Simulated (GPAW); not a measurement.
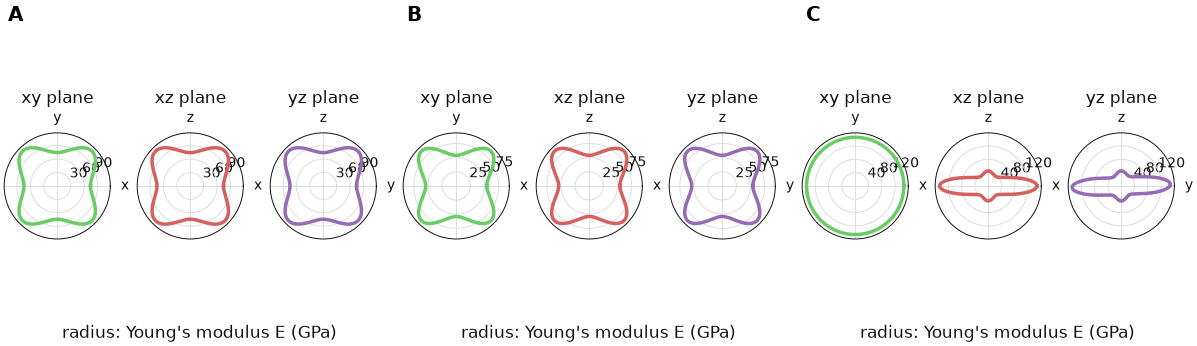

Each panel shows the Young's modulus as a function of direction in the xy, xz and yz planes for one of these solids: AlAs, F-43m (No. 216), 22.4 Å³/atom; HfS₂, P-3m1 (No. 164), 20.8 Å³/atom; ZnSe, F-43m (No. 216), 21.5 Å³/atom.

How it was computed, with GPAW 26.7.0: PAW DFT in plane waves, on a grid or in atomic orbitals, no spin polarisation; elastic constants in Voigt order on the axes of the given cell. Level: LDA.

Q: Match the panels to the solids.

A: A is AlAs (E along x, y, z: 74.3, 74.3, 74.3 GPa); B is ZnSe (E along x, y, z: 54, 54, 54 GPa); C is HfS₂ (E along x, y, z: 146, 146, 45.2 GPa).

Timing: 3 timed runs behind this (LDA elastic-constant; inputs of 2 to 3 atoms) took 2.6 to 21 min of wall time each, on one thread of Arm Neoverse V1 or Arm Neoverse V2. The hosts were shared with other jobs, which can slow a run.
